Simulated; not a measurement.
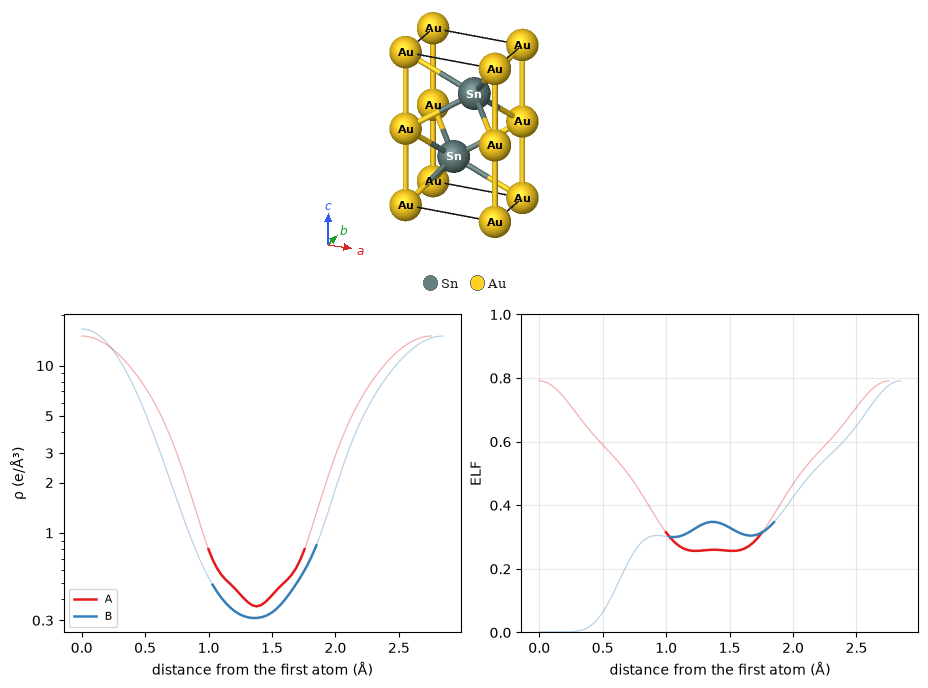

Figure 1: SnAu. Valence charge density (pseudo) and electron localisation function along straight lines between neighbouring atoms. Thin, pale parts lie inside the atomic spheres. The structure is drawn too.

Space group P6₃/mmc; started from the SnAu prototype.

Computed with DFT PBEsol, scalar-relativistic, plane waves, PAW.

The density is the valence pseudo-density of a PAW calculation; it isn't the true density close to the nuclei.

Which curve belongs to which contact (Au–Au and Sn–Au)? The first atom named is at distance zero.

Answer. Curve A: Au–Au (2.76 Å): ρ is about 0.36 e/Å³ halfway; the ELF is about 0.25 at the midpoint: no shared electron pair shows on this line. Curve B: Sn–Au (2.85 Å): ρ at the midpoint is about 0.31 e/Å³; the ELF is about 0.35 at the midpoint.

Timing: the PBEsol single point behind this (4 atoms in its input) took 8.3 s of wall time on 4 threads of Arm Neoverse V1, with a peak memory of 0.55 GiB. The host was shared, so the time is rough. The program was a development build.
